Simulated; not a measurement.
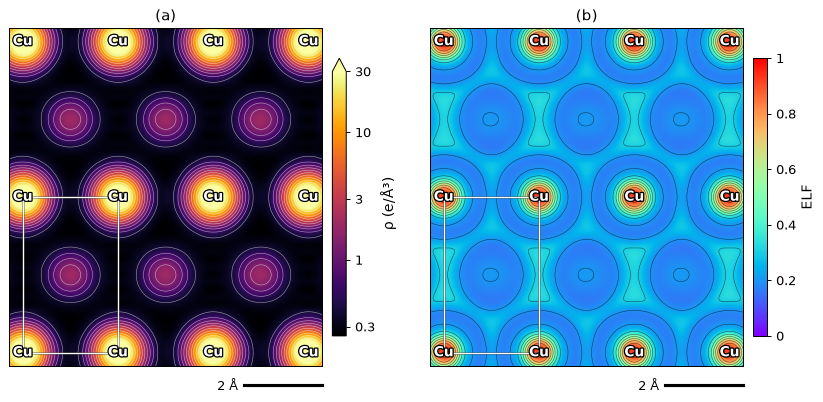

Figure. Cu. (a) valence electron density; (b) electron localisation function on the (010) plane of the conventional cell.

Space group P6₃/mmc; a cell that goes back to a database of computed crystals (as listed there, or changed since), not necessarily the ambient phase; computed pressure about 25 GPa in this cell; computed without spin polarisation.

All numbers below come from DFT r2SCAN, scalar-relativistic, plane waves, PAW.

> What does the map show?

- The plane passes through Cu nuclei.
- Atoms just off the plane (Cu, 0.7 Å away) can leave unmarked features too.
- Cu–Cu (2.43 Å): ρ is about 0.35 e/Å³ halfway; the ELF is about 0.20 at the midpoint: no localised pair shows between them.
- Between the atoms the lowest density in this plane is 0.25 e/Å³.
- The features right at Cu lie inside the PAW spheres, where the map follows smoothed inner orbitals and isn't to be read closely.

Time and hardware: the run behind this (2 atoms in its input) took 1.7 min on one thread of Intel Xeon at 2.5 GHz (Skylake/Cascade Lake), with a peak memory of 0.47 GiB. The host was shared, and the program was a development build.
